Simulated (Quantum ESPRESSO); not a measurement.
Band-structure run, with input and output: PbO (part 1 of 2)

PbO (4 atoms in the cell), computed with Kohn-Sham DFT of a periodic cell, r2SCAN, SG15 PBE 1.2, no spin polarisation (Quantum ESPRESSO 7.5).

The structure derives from an entry of the Crystallography Open Database.

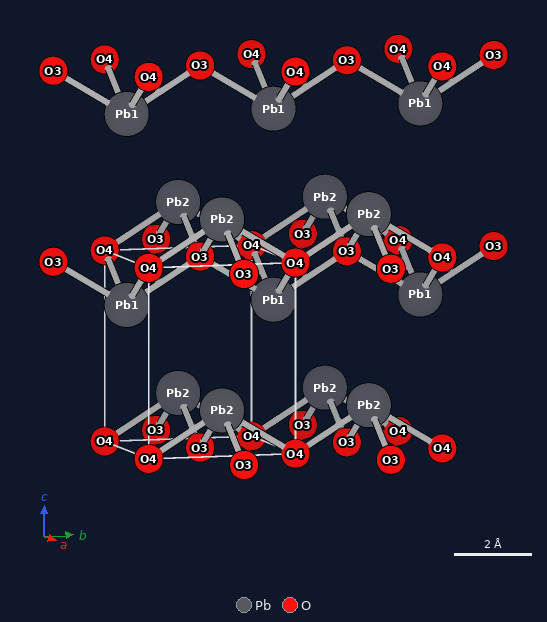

Figure 1. The structure (ball-and-stick view of the cell of the calculation, repeated 1 × 2 × 2, seen slightly off an axis; bonded neighbours outside the cell are drawn too; atoms are numbered from 1 in the order of the input). An atom can appear more than once, as a periodic image. Near neighbours in the periodic cell (some may lie outside the picture): Pb has 4 O at 2.33 Å; O has 4 Pb at 2.33 Å.

## Summary

```tsv
quantity	value
outcome	converged
space group (tolerance 0.01 Å)	P4/nmm (129)
electrons treated	40
free energy	−3924.3942 eV
gap on the k-point mesh	2.06 eV
gap on the band path	1.58 eV
pressure	−0.55 GPa
largest force (length of the vector)	0.417 eV/Å
hardware	2 threads of AMD EPYC (Zen 5), 16 GiB of memory available, shared host
wall time	3 min (CPU time 6.1 min)
peak memory	0.44 GiB
```

## Remarks

Further notes kept with the run: potentials made for another functional. Points of doubt noted for this run: potentials made for another functional. Spin–orbit coupling is left out, which matters for Pb.

## The input
```
&CONTROL
  calculation = 'scf'
  prefix = 'pwscf'
  outdir = './tmp'
  pseudo_dir = './pseudo'
  tprnfor = .true.
  tstress = .true.
  disk_io = 'low'
/
&SYSTEM
  ibrav = 0
  celldm(1) = 8
  nat = 4
  ntyp = 2
  ecutwfc = 88
  nbnd = 28
  input_dft = 'r2scan'
  occupations = 'smearing'
  smearing = 'fd'
  degauss = 0.00367493
  nosym = .true.
/
&ELECTRONS
  conv_thr = 1d-08
  electron_maxstep = 120
  mixing_beta = 0.5
/
ATOMIC_SPECIES
Pb   207.2000 Pb_ONCV_PBE-1.2.upf
O     15.9990 O_ONCV_PBE-1.2.upf
CELL_PARAMETERS alat
  0.9425009046571   0.0000000000000   0.0000000000000
  0.0000000000000   0.9425009046571   0.0000000000000
  0.0000000000000   0.0000000000000   1.1834409855469
ATOMIC_POSITIONS crystal
Pb     0.5000000000    0.0000000000    0.7600000000
Pb     0.0000000000    0.5000000000    0.2400000000
O      0.5000000000    0.5000000000    0.0000000000
O      0.0000000000    0.0000000000    0.0000000000
K_POINTS automatic
5 5 4 0 0 0
```

## File bands.in
```
&CONTROL
  calculation = 'bands'
  prefix = 'pwscf'
  outdir = './tmp'
  pseudo_dir = './pseudo'
  disk_io = 'low'
  verbosity = 'high'
/
&SYSTEM
  ibrav = 0
  celldm(1) = 8
  nat = 4
  ntyp = 2
  ecutwfc = 88
  nbnd = 28
  input_dft = 'r2scan'
  occupations = 'smearing'
  smearing = 'fd'
  degauss = 0.00367493
  nosym = .true.
/
&ELECTRONS
  conv_thr = 1d-08
  electron_maxstep = 120
  mixing_beta = 0.5
  diago_full_acc = .true.
  startingwfc = 'random'
/
ATOMIC_SPECIES
Pb   207.2000 Pb_ONCV_PBE-1.2.upf
O     15.9990 O_ONCV_PBE-1.2.upf
CELL_PARAMETERS alat
  0.9425009046571   0.0000000000000   0.0000000000000
  0.0000000000000   0.9425009046571   0.0000000000000
  0.0000000000000   0.0000000000000   1.1834409855469
ATOMIC_POSITIONS crystal
Pb     0.5000000000    0.0000000000    0.7600000000
Pb     0.0000000000    0.5000000000    0.2400000000
O      0.5000000000    0.5000000000    0.0000000000
O      0.0000000000    0.0000000000    0.0000000000
K_POINTS crystal
60
 0.0000000000  0.0000000000  0.0000000000 1
 0.0000000000  0.0833333333  0.0000000000 1
 0.0000000000  0.1666666667  0.0000000000 1
 0.0000000000  0.2500000000  0.0000000000 1
 0.0000000000  0.3333333333  0.0000000000 1
 0.0000000000  0.4166666667  0.0000000000 1
 0.0000000000  0.5000000000  0.0000000000 1
 0.0833333333  0.5000000000  0.0000000000 1
 0.1666666667  0.5000000000  0.0000000000 1
 0.2500000000  0.5000000000  0.0000000000 1
 0.3333333333  0.5000000000  0.0000000000 1
 0.4166666667  0.5000000000  0.0000000000 1
 0.5000000000  0.5000000000  0.0000000000 1
 0.4375000000  0.4375000000  0.0000000000 1
 0.3750000000  0.3750000000  0.0000000000 1
 0.3125000000  0.3125000000  0.0000000000 1
 0.2500000000  0.2500000000  0.0000000000 1
 0.1875000000  0.1875000000  0.0000000000 1
 0.1250000000  0.1250000000  0.0000000000 1
 0.0625000000  0.0625000000  0.0000000000 1
 0.0000000000  0.0000000000  0.0000000000 1
 0.0000000000  0.0000000000  0.1250000000 1
 0.0000000000  0.0000000000  0.2500000000 1
 0.0000000000  0.0000000000  0.3750000000 1
 0.0000000000  0.0000000000  0.5000000000 1
 0.0000000000  0.0833333333  0.5000000000 1
 0.0000000000  0.1666666667  0.5000000000 1
 0.0000000000  0.2500000000  0.5000000000 1
 0.0000000000  0.3333333333  0.5000000000 1
 0.0000000000  0.4166666667  0.5000000000 1
 0.0000000000  0.5000000000  0.5000000000 1
 0.0833333333  0.5000000000  0.5000000000 1
 0.1666666667  0.5000000000  0.5000000000 1
 0.2500000000  0.5000000000  0.5000000000 1
 0.3333333333  0.5000000000  0.5000000000 1
 0.4166666667  0.5000000000  0.5000000000 1
 0.5000000000  0.5000000000  0.5000000000 1
 0.4500000000  0.4500000000  0.5000000000 1
 0.4000000000  0.4000000000  0.5000000000 1
 0.3500000000  0.3500000000  0.5000000000 1
 0.3000000000  0.3000000000  0.5000000000 1
 0.2500000000  0.2500000000  0.5000000000 1
 0.2000000000  0.2000000000  0.5000000000 1
 0.1500000000  0.1500000000  0.5000000000 1
 0.1000000000  0.1000000000  0.5000000000 1
 0.0500000000  0.0500000000  0.5000000000 1
 0.0000000000  0.0000000000  0.5000000000 1
 0.0000000000  0.5000000000  0.0000000000 1
 0.0000000000  0.5000000000  0.0833333333 1
 0.0000000000  0.5000000000  0.1666666667 1
 0.0000000000  0.5000000000  0.2500000000 1
 0.0000000000  0.5000000000  0.3333333333 1
 0.0000000000  0.5000000000  0.4166666667 1
 0.0000000000  0.5000000000  0.5000000000 1
 0.5000000000  0.5000000000  0.0000000000 1
 0.5000000000  0.5000000000  0.1000000000 1
 0.5000000000  0.5000000000  0.2000000000 1
 0.5000000000  0.5000000000  0.3000000000 1
 0.5000000000  0.5000000000  0.4000000000 1
 0.5000000000  0.5000000000  0.5000000000 1
```

Launch command:
```bash
OMP_NUM_THREADS=1 mpirun -n 2 pw.x -nk 2 -in pw.in > pw.out
OMP_NUM_THREADS=1 mpirun -n 2 pw.x -nk 2 -in bands.in > bands.out
```

## Output
```
This program is part of the open-source Quantum ESPRESSO suite
     for quantum simulation of materials; please cite
         "P. Giannozzi et al., J. Phys.:Condens. Matter 21 395502 (2009);
         "P. Giannozzi et al., J. Phys.:Condens. Matter 29 465901 (2017);
         "P. Giannozzi et al., J. Chem. Phys. 152 154105 (2020);
          URL
     in publications or presentations arising from this work. More details at

     IMPORTANT: XC functional enforced from input :
     Exchange-correlation= R2SCAN
                           (   0   0   0   0   0 497 498)
     Any further DFT definition will be discarded
     Please, verify this is what you really want

     K-points division:     npool     =       2
     Subspace diagonalization in iterative solution of the eigenvalue problem:
     a serial algorithm will be used

     G-vector sticks info
     --------------------
     sticks:   dense  smooth     PW     G-vecs:    dense   smooth      PW
     Sum        1597    1597    437                59981    59981    8955

     Using Slab Decomposition

     bravais-lattice index     =            0
     lattice parameter (alat)  =       8.0000  a.u.
     unit-cell volume          =     538.2451 (a.u.)^3
     number of atoms/cell      =            4
     number of atomic types    =            2
     number of electrons       =        40.00
     number of Kohn-Sham states=           28
     kinetic-energy cutoff     =      88.0000  Ry
     charge density cutoff     =     352.0000  Ry
     scf convergence threshold =      1.0E-08
     mixing beta               =       0.5000
     number of iterations used =            8  plain     mixing
     Exchange-correlation= R2SCAN
                           (   0   0   0   0   0 497 498)

     celldm(1)=   8.000000  celldm(2)=   0.000000  celldm(3)=   0.000000
     celldm(4)=   0.000000  celldm(5)=   0.000000  celldm(6)=   0.000000

     crystal axes: (cart. coord. in units of alat)
               a(1) = (   0.942501   0.000000   0.000000 )
               a(2) = (   0.000000   0.942501   0.000000 )
               a(3) = (   0.000000   0.000000   1.183441 )

     reciprocal axes: (cart. coord. in units 2 pi/alat)
               b(1) = (  1.061007  0.000000  0.000000 )
               b(2) = (  0.000000  1.061007  0.000000 )
               b(3) = (  0.000000  0.000000  0.844994 )

     PseudoPot. # 1 for Pb read from file:
     Pb_ONCV_PBE-1.2.upf
     Pseudo is Norm-conserving, Zval = 14.0
     Generated using ONCVPSP code by D. R. Hamann
     Using radial grid of  602 points,  8 beta functions with:
                l(1) =   0
                l(2) =   0
                l(3) =   1
                l(4) =   1
                l(5) =   2
                l(6) =   2
                l(7) =   3
                l(8) =   3

     PseudoPot. # 2 for O  read from file:
     O_ONCV_PBE-1.2.upf
     Pseudo is Norm-conserving, Zval =  6.0
     Generated using ONCVPSP code by D. R. Hamann
     Using radial grid of  602 points,  4 beta functions with:
                l(1) =   0
                l(2) =   0
                l(3) =   1
                l(4) =   1

     atomic species   valence    mass     pseudopotential
     Pb               14.00   207.20000     Pb( 1.00)
     O                 6.00    15.99900     O ( 1.00)

     No symmetry found

   Cartesian axes

     site n.     atom                  positions (alat units)
         1        Pb     tau(   1) = (   0.4712505   0.0000000   0.8994151  )
         2        Pb     tau(   2) = (   0.0000000   0.4712505   0.2840258  )
         3        O      tau(   3) = (   0.4712505   0.4712505   0.0000000  )
         4        O      tau(   4) = (   0.0000000   0.0000000   0.0000000  )

     number of k points=    51  Fermi-Dirac smearing, width (Ry)=  0.0037
                       cart. coord. in units 2pi/alat
        k(    1) = (   0.0000000   0.0000000   0.0000000), wk =   0.0200000
        k(    2) = (   0.0000000   0.0000000   0.2112484), wk =   0.0400000
        k(    3) = (   0.0000000   0.0000000  -0.4224968), wk =   0.0200000
        k(    4) = (   0.0000000   0.2122014   0.0000000), wk =   0.0400000
        k(    5) = (   0.0000000   0.2122014   0.2112484), wk =   0.0400000
        k(    6) = (   0.0000000   0.2122014  -0.4224968), wk =   0.0400000
        k(    7) = (   0.0000000   0.2122014  -0.2112484), wk =   0.0400000
        k(    8) = (   0.0000000   0.4244028   0.0000000), wk =   0.0400000
        k(    9) = (   0.0000000   0.4244028   0.2112484), wk =   0.0400000
        k(   10) = (   0.0000000   0.4244028  -0.4224968), wk =   0.0400000
        k(   11) = (   0.0000000   0.4244028  -0.2112484), wk =   0.0400000
        k(   12) = (   0.2122014   0.0000000   0.0000000), wk =   0.0400000
        k(   13) = (   0.2122014   0.0000000   0.2112484), wk =   0.0400000
        k(   14) = (   0.2122014   0.0000000  -0.4224968), wk =   0.0400000
        k(   15) = (   0.2122014   0.0000000  -0.2112484), wk =   0.0400000
        k(   16) = (   0.2122014   0.2122014   0.0000000), wk =   0.0400000
        k(   17) = (   0.2122014   0.2122014   0.2112484), wk =   0.0400000
        k(   18) = (   0.2122014   0.2122014  -0.4224968), wk =   0.0400000
        k(   19) = (   0.2122014   0.2122014  -0.2112484), wk =   0.0400000
        k(   20) = (   0.2122014   0.4244028   0.0000000), wk =   0.0400000
        k(   21) = (   0.2122014   0.4244028   0.2112484), wk =   0.0400000
        k(   22) = (   0.2122014   0.4244028  -0.4224968), wk =   0.0400000
        k(   23) = (   0.2122014   0.4244028  -0.2112484), wk =   0.0400000
        k(   24) = (   0.2122014  -0.4244028   0.0000000), wk =   0.0400000
        k(   25) = (   0.2122014  -0.4244028   0.2112484), wk =   0.0400000
        k(   26) = (   0.2122014  -0.4244028  -0.4224968), wk =   0.0400000
        k(   27) = (   0.2122014  -0.4244028  -0.2112484), wk =   0.0400000
        k(   28) = (   0.2122014  -0.2122014   0.0000000), wk =   0.0400000
        k(   29) = (   0.2122014  -0.2122014   0.2112484), wk =   0.0400000
        k(   30) = (   0.2122014  -0.2122014  -0.4224968), wk =   0.0400000
        k(   31) = (   0.2122014  -0.2122014  -0.2112484), wk =   0.0400000
        k(   32) = (   0.4244028   0.0000000   0.0000000), wk =   0.0400000
        k(   33) = (   0.4244028   0.0000000   0.2112484), wk =   0.0400000
        k(   34) = (   0.4244028   0.0000000  -0.4224968), wk =   0.0400000
        k(   35) = (   0.4244028   0.0000000  -0.2112484), wk =   0.0400000
        k(   36) = (   0.4244028   0.2122014   0.0000000), wk =   0.0400000
        k(   37) = (   0.4244028   0.2122014   0.2112484), wk =   0.0400000
        k(   38) = (   0.4244028   0.2122014  -0.4224968), wk =   0.0400000
        k(   39) = (   0.4244028   0.2122014  -0.2112484), wk =   0.0400000
        k(   40) = (   0.4244028   0.4244028   0.0000000), wk =   0.0400000
        k(   41) = (   0.4244028   0.4244028   0.2112484), wk =   0.0400000
        k(   42) = (   0.4244028   0.4244028  -0.4224968), wk =   0.0400000
        k(   43) = (   0.4244028   0.4244028  -0.2112484), wk =   0.0400000
        k(   44) = (   0.4244028  -0.4244028   0.0000000), wk =   0.0400000
        k(   45) = (   0.4244028  -0.4244028   0.2112484), wk =   0.0400000
        k(   46) = (   0.4244028  -0.4244028  -0.4224968), wk =   0.0400000
        k(   47) = (   0.4244028  -0.4244028  -0.2112484), wk =   0.0400000
        k(   48) = (   0.4244028  -0.2122014   0.0000000), wk =   0.0400000
        k(   49) = (   0.4244028  -0.2122014   0.2112484), wk =   0.0400000
        k(   50) = (   0.4244028  -0.2122014  -0.4224968), wk =   0.0400000
        k(   51) = (   0.4244028  -0.2122014  -0.2112484), wk =   0.0400000

     Dense  grid:    59981 G-vectors     FFT dimensions: (  45,  45,  60)

     WARNING: libxc functional with ID  497 depends
      on external parameters: check the user_guide of
      QE if you need to modify them or to check their
      default values.

     WARNING: libxc functional with ID  498 depends
      on external parameters: check the user_guide of
      QE if you need to modify them or to check their
      default values.

     Initial potential from superposition of free atoms

     starting charge      39.7940, renormalised to      40.0000
     Starting wfcs are random

     Self-consistent Calculation

     iteration #  1     ecut=    88.00 Ry     beta= 0.50
     Davidson diagonalization with overlap
     ethr =  1.00E-02,  avg # of iterations =  9.1

     total energy              =    -287.89671578 Ry
     estimated scf accuracy    <      48.38915697 Ry

     iteration #  2     ecut=    88.00 Ry     beta= 0.50
     Davidson diagonalization with overlap
     ethr =  1.00E-02,  avg # of iterations =  1.4

     total energy              =    -287.95429107 Ry
     estimated scf accuracy    <       9.49030327 Ry

     iteration #  3     ecut=    88.00 Ry     beta= 0.50
     Davidson diagonalization with overlap
     ethr =  1.00E-02,  avg # of iterations =  1.8

     total energy              =    -288.20598786 Ry
     estimated scf accuracy    <       9.91175899 Ry

     iteration #  4     ecut=    88.00 Ry     beta= 0.50
     Davidson diagonalization with overlap
     ethr =  1.00E-02,  avg # of iterations =  1.0

     total energy              =    -288.43239003 Ry
     estimated scf accuracy    <       0.04495281 Ry

     iteration #  5     ecut=    88.00 Ry     beta= 0.50
     Davidson diagonalization with overlap
     ethr =  1.12E-04,  avg # of iterations =  2.1

     total energy              =    -288.43706332 Ry
     estimated scf accuracy    <       0.00358341 Ry

     iteration #  6     ecut=    88.00 Ry     beta= 0.50
     Davidson diagonalization with overlap
     ethr =  8.96E-06,  avg # of iterations =  3.4

     total energy              =    -288.43762393 Ry
     estimated scf accuracy    <       0.00324011 Ry

     iteration #  7     ecut=    88.00 Ry     beta= 0.50
     Davidson diagonalization with overlap
     ethr =  8.10E-06,  avg # of iterations =  1.0

     total energy              =    -288.43763882 Ry
     estimated scf accuracy    <       0.00042487 Ry

     iteration #  8     ecut=    88.00 Ry     beta= 0.50
     Davidson diagonalization with overlap
     ethr =  1.06E-06,  avg # of iterations =  1.2

     total energy              =    -288.43764796 Ry
     estimated scf accuracy    <       0.00007068 Ry

     iteration #  9     ecut=    88.00 Ry     beta= 0.50
     Davidson diagonalization with overlap
     ethr =  1.77E-07,  avg # of iterations =  1.0

     total energy              =    -288.43765124 Ry
     estimated scf accuracy    <       0.00001108 Ry

     iteration # 10     ecut=    88.00 Ry     beta= 0.50
     Davidson diagonalization with overlap
     ethr =  2.77E-08,  avg # of iterations =  1.0

     total energy              =    -288.43765051 Ry
     estimated scf accuracy    <       0.00000521 Ry

     iteration # 11     ecut=    88.00 Ry     beta= 0.50
     Davidson diagonalization with overlap
     ethr =  1.30E-08,  avg # of iterations =  1.0

     total energy              =    -288.43765074 Ry
     estimated scf accuracy    <       0.00000009 Ry

     iteration # 12     ecut=    88.00 Ry     beta= 0.50
     Davidson diagonalization with overlap
     ethr =  2.37E-10,  avg # of iterations =  2.0

     total energy              =    -288.43765077 Ry
     estimated scf accuracy    <       0.00000003 Ry

     iteration # 13     ecut=    88.00 Ry     beta= 0.50
     Davidson diagonalization with overlap
     ethr =  6.36E-11,  avg # of iterations =  1.0

     End of self-consistent calculation

          k = 0.0000 0.0000 0.0000 (  7469 PWs)   bands (ev):

   -10.2813  -9.4733  -6.6556  -6.6556  -6.5985  -6.5623  -6.4716  -6.4277
    -6.4063  -6.4063  -6.3660  -5.4392   1.5577   1.9305   4.9370   4.9370
     7.5097   7.5480   7.5480   8.9960  11.6743  14.9482  15.0594  15.0594
    15.9965  15.9965  17.0953  17.9762

          k = 0.0000 0.0000 0.2112 (  7480 PWs)   bands (ev):

   -10.2695  -9.4674  -6.6285  -6.6285  -6.5826  -6.5728  -6.4575  -6.4392
    -6.4390  -6.4390  -6.3802  -5.4263   0.5271   3.2989   5.0238   5.0238
     7.4928   7.5330   7.5330   8.6811  11.3490  13.9417  13.9417  14.2528
    17.3104  17.3104  17.5350  18.3116

          k = 0.0000 0.0000-0.4225 (  7532 PWs)   bands (ev):

   -10.2576  -9.4615  -6.6026  -6.5861  -6.5861  -6.5387  -6.4870  -6.4870
    -6.4588  -6.4331  -6.4048  -5.4139   0.0807   4.1933   5.1154   5.1154
     7.4760   7.5147   7.5147   8.1758  11.2568  13.3600  13.3600  13.4876
    18.1025  18.1025  18.7157  18.8141

          k = 0.0000 0.2122 0.0000 (  7497 PWs)   bands (ev):

   -10.1796  -9.5272  -6.6338  -6.6320  -6.5664  -6.5393  -6.4835  -6.4361
    -6.4181  -6.3849  -6.3334  -5.5082   1.4146   1.9287   5.0844   5.1777
     6.8417   7.2869   7.3945   8.9063  12.5825  13.3014  15.0622  15.2571
    15.7725  16.1413  17.4842  19.9268

          k = 0.0000 0.2122 0.2112 (  7497 PWs)   bands (ev):

   -10.1723  -9.5240  -6.6235  -6.6085  -6.5524  -6.5453  -6.4959  -6.4487
    -6.4316  -6.3728  -6.3483  -5.4985   0.6621   2.8198   5.0557   5.2491
     6.9526   7.2741   7.4729   8.6731  12.2608  12.4247  14.2890  15.7370
    16.0845  17.1787  18.1197  19.9421

          k = 0.0000 0.2122-0.4225 (  7490 PWs)   bands (ev):
```
